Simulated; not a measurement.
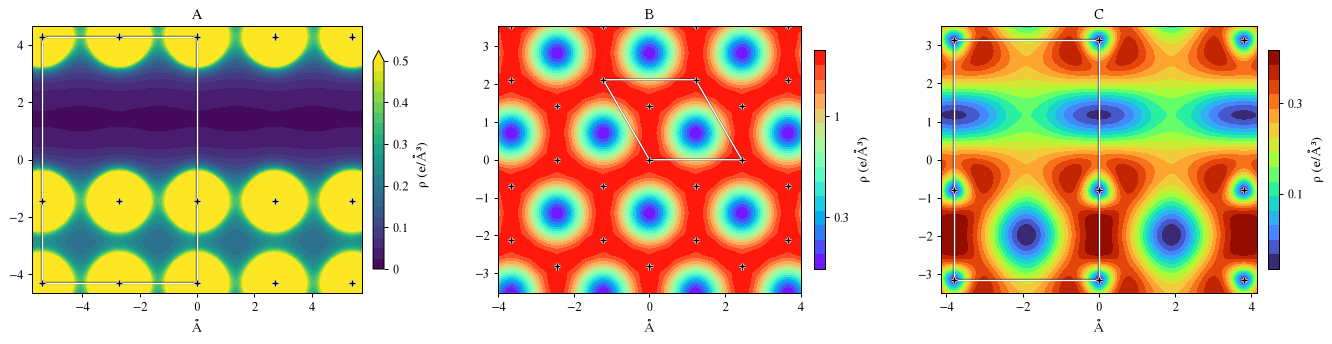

The valence charge density (pseudo) of 3 systems, each on a plane through atoms (crosses mark nuclei in the plane).

Computed with DFT LDA, scalar-relativistic, plane waves, PAW.

System 1: Si, the (010) plane of the conventional cell. Space group P6₃/mmc; a cell that goes back to a database of computed crystals (as listed there, or changed since), not necessarily the ambient phase.

System 2: C, the (001) plane of the conventional cell. Space group R-3m; a cell that goes back to a database of computed crystals (as listed there, or changed since), not necessarily the ambient phase.

```
C
1.0
     2.44481    0.00000    0.00000
    -1.22240    2.11727    0.00000
     0.00000    0.00000   20.72710
C
12
Direct
  0.00000 0.00000 0.91969
  0.33333 0.66667 0.91966
  0.00000 0.00000 0.74701
  0.33333 0.66667 0.74698
  0.66667 0.33333 0.25302
  0.00000 0.00000 0.25299
  0.66667 0.33333 0.08034
  0.00000 0.00000 0.08031
  0.33333 0.66667 0.58635
  0.66667 0.33333 0.58633
  0.33333 0.66667 0.41367
  0.66667 0.33333 0.41365
```

System 3: Zr, the (100) plane of the calculation cell. Space group P6/mmm; a cell that goes back to a database of computed crystals (as listed there, or changed since), not necessarily the ambient phase.

Question: Match each panel to its system.

Answer: Panel A is system 3, Zr: the plane holds Zr. Zr–Zr (2.71 Å): the density is about 0.35 e/Å³ at the midpoint. Panel B is system 2, C: the plane holds C. C–C (1.41 Å): ρ is about 2.1 e/Å³ halfway. Panel C is system 1, Si: the plane holds Si. Si–Si (2.35 Å): ρ is about 0.56 e/Å³ halfway.

Wall time of the runs: LDA single point (12 atoms), 21 s; LDA cell relaxation (2 runs, 4 to 8 atoms), 36 s to 2.6 min each. They ran on one thread of various AMD EPYC and Arm Neoverse processors. Launch command of the longest: `dft run input.yaml --threads 1 --pin off --max-ram 2560MiB --backend cpu --events-out ev --progress --plain --runs-dir out`. Each time covers all that its run computed. The hosts were shared with other jobs. The program was a development build.
